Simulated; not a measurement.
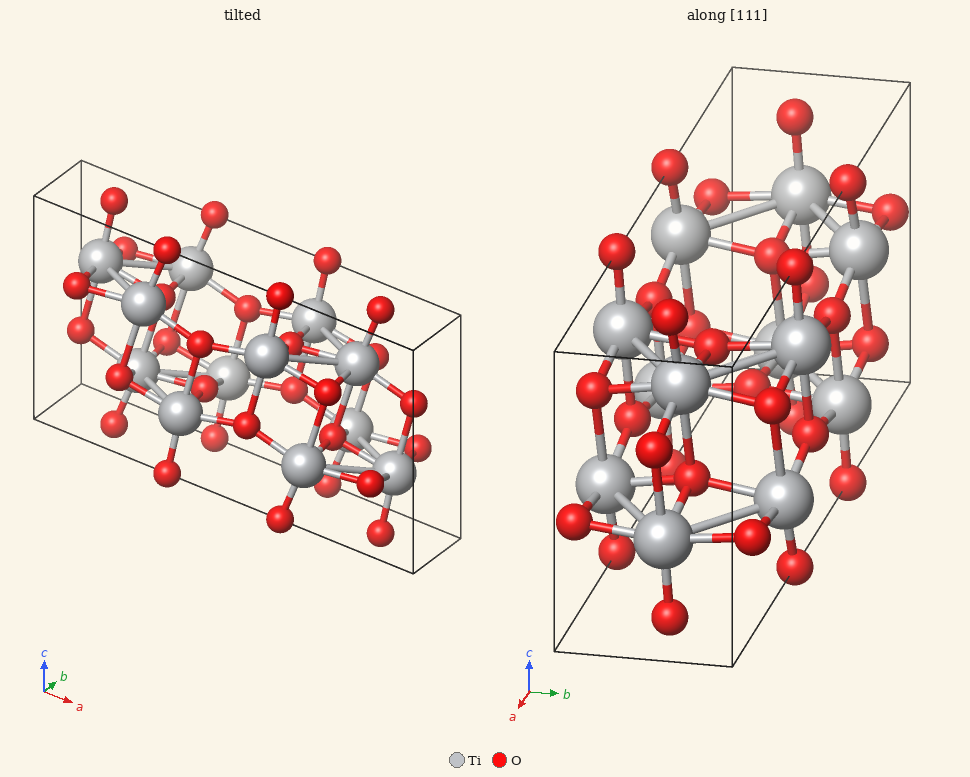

Ball-and-stick representation of a periodic structure, projected slightly off an axis and along [111]. Thin lines show the conventional unit cell, with boundary atoms drawn in all their periodic places. Cell: a = 11.884 Å, b = 3.987 Å, c = 6.537 Å, α = 90.00°, β = 107.01°, γ = 90.00°.

What is this?

- It has the composition TiO₂.
- The structure has C2/m (No. 12) symmetry and a base-centred monoclinic lattice.
- The cell has 24 atoms, namely 8 Ti, 16 O.
- About every Ti there are six O and two Ti (about 1.8 to 2.3 Å to O, 2.9 Å to Ti). Some metal-metal contacts may not be counted.
- Taking every contact within bonding distance, one finds O 2 to 4 (mean 3.0). Some metal-metal contacts may not be counted.
- The bonds build a three-dimensional framework.

Starting structure: a structure based on an entry of the Materials Project. Earlier steps of the study may have refined or changed the cell and positions. A calculation with the program used it as input.

At this level of theory the cell isn't at rest (stretched, at -9 GPa and force components up to 3.4 eV/Å), so its distances can differ from those at equilibrium, the more so the softer the solid.

Run time: the PBE+D3(BJ) single point behind this (12 atoms in its input) took 64 s (wall time) on 2 threads of Arm Neoverse V1, with a peak memory of 0.82 GiB. Command: `dft run input.yaml --threads 2 --pin off --max-ram 5120MiB --backend cpu --events-out ev --progress --plain --runs-dir out`. The host was shared, so the time is rough. The program was a development build.
